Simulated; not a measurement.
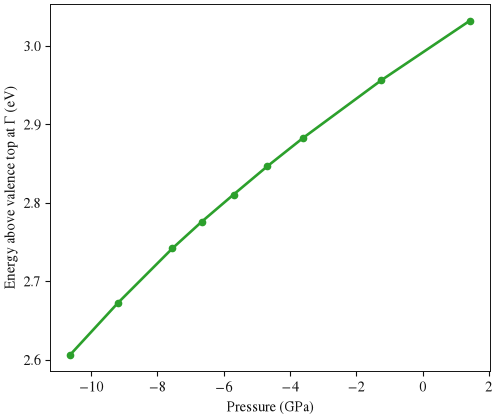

Lowest conduction level at Γ, counted from the valence-band top at W.

System: fluorite-type CdF₂, space group Fm-3m (No. 225), 3 atoms in the primitive cell. The cell is scaled uniformly. Computed with an electronic-structure code: LDA, built-in PAW set, no spin polarisation, no spin-orbit coupling, 8×8×8 k mesh, 420 eV cutoff, Fermi-Dirac smearing of 0.02 eV.

### How does this level move from −10.6 GPa to 1.4 GPa?

Γ rises by 0.42 eV.

### What is the pressure coefficient?

A straight line through the points has a slope of +35 at Γ (meV per GPa).

The values:
| pressure | Γ (eV) | volume (Å³/atom) |
| --- | --- | --- |
| −10.6 GPa | 2.61 | 13.82 |
| −9.2 GPa | 2.67 | 13.56 |
| −7.6 GPa | 2.74 | 13.30 |
| −6.7 GPa | 2.78 | 13.17 |
| −5.7 GPa | 2.81 | 13.03 |
| −4.7 GPa | 2.85 | 12.90 |
| −3.6 GPa | 2.88 | 12.77 |
| −1.2 GPa | 2.96 | 12.51 |
| 1.4 GPa | 3.03 | 12.25 |

The PAW data sets were made with another functional. LDA, GGA and most meta-GGA functionals understate gaps.

Cost: 9 timed runs behind this (inputs of 3 atoms) needed 2 to 18 s of wall time each (median 2.5 s), on one thread of Arm Neoverse V1 or Arm Neoverse V2. The hosts were shared with other jobs. The program was a development build.
